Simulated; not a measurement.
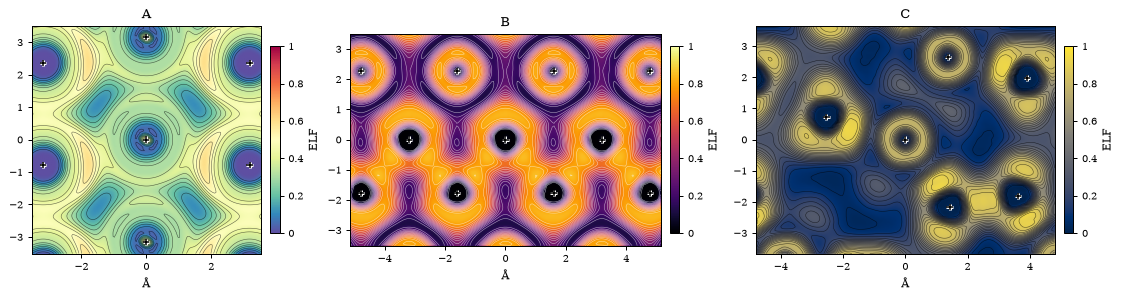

The electron localisation function of 3 systems, each on a plane through atoms (crosses mark nuclei in the plane).

The calculation used an electronic-structure code, DFT PBE, scalar-relativistic, plane waves, PAW.

System 1: GaSb, the (100) plane of the conventional cell. Space group I-4m2; a structure from a database of computed crystals, not necessarily the ambient phase; changed on purpose from its base cell (strain +0.1500 x Voigt [1, 1, 0, 0, 0, 0], atoms carried along); computed pressure about −7 GPa in this cell.

```cif
data_structure
_symmetry_space_group_name_H-M 'P 1'
_symmetry_Int_Tables_number 1
_cell_length_a 6.3612
_cell_length_b 6.3612
_cell_length_c 3.1622
_cell_angle_alpha 90.000
_cell_angle_beta 90.000
_cell_angle_gamma 90.000
_cell_volume 127.96
loop_
_atom_site_label
_atom_site_type_symbol
_atom_site_fract_x
_atom_site_fract_y
_atom_site_fract_z
_atom_site_occupancy
Ga1 Ga 0.00000 0.50000 0.25000 1
Ga2 Ga 0.50000 0.00000 0.75000 1
Sb1 Sb 0.50000 0.50000 0.50000 1
Sb2 Sb 0.00000 0.00000 0.00000 1
```

System 2: NbP2, the (010) plane of the conventional cell. Space group Cm; a structure from a database of computed crystals, not necessarily the ambient phase; changed on purpose from its base cell (atom 3 (P) moved +0.067 A along Cartesian [0 0 1]); not relaxed (largest force 0.6 eV/Å).

```cif
data_structure
_symmetry_space_group_name_H-M 'P 1'
_symmetry_Int_Tables_number 1
_cell_length_a 8.8908
_cell_length_b 3.2834
_cell_length_c 7.5670
_cell_angle_alpha 90.000
_cell_angle_beta 118.968
_cell_angle_gamma 90.000
_cell_volume 193.26
loop_
_atom_site_label
_atom_site_type_symbol
_atom_site_fract_x
_atom_site_fract_y
_atom_site_fract_z
_atom_site_occupancy
Nb1 Nb 0.34041 0.50000 0.79964 1
Nb2 Nb 0.84041 0.00000 0.79964 1
Nb3 Nb 0.15959 0.00000 0.20036 1
Nb4 Nb 0.65959 0.50000 0.20036 1
P1 P 0.10105 0.50000 0.90987 1
P2 P 0.60105 0.00000 0.90987 1
P3 P 0.40312 0.00000 0.10020 1
P4 P 0.90312 0.50000 0.10020 1
P5 P 0.13391 0.00000 0.52597 1
P6 P 0.63391 0.50000 0.52597 1
P7 P 0.36609 0.50000 0.47403 1
P8 P 0.86609 0.00000 0.47403 1
```

System 3: ZrP2, the (011) plane of the conventional cell. Space group P-3m1; a cell that goes back to a database of computed crystals (as listed there, or changed since), not necessarily the ambient phase.

```xyz
3
Lattice="3.1917 0.0000 0.0000 -1.5958 2.7641 0.0000 0.0000 0.0000 5.6829" Properties=species:S:1:pos:R:3 pbc="T T T"
Zr    0.0000    0.0000    0.0000
P     1.5958    0.9213    3.6027
P     0.0000    1.8427    2.0802
```

> Which map belongs to which system?

Panel A is system 1, GaSb: the plane holds Ga and Sb. Sb–Sb (3.16 Å): the ELF is about 0.45 at the midpoint. Panel B is system 3, ZrP2: the plane holds Zr and P. P–P (2.39 Å): the ELF peaks at about 0.85 between the atoms. Panel C is system 2, NbP2: the plane holds Nb and P. P–P (2.22 Å): the ELF peaks at about 0.90 between the atoms.

Wall times: PBE cell relaxation (3 atoms), 12 s; PBE single point (2 runs, 2 to 6 atoms), 54 to 74 s each. They ran on one thread of Intel Xeon 6975P-C (Granite Rapids). Launch command: `dft run input.yaml --threads 1 --pin off --max-ram 2560MiB --backend cpu --events-out ev --progress --plain --runs-dir out`. The times give a sense of scale, and aren't a controlled comparison. The hosts were shared, so the times are rough. The program was a development build.
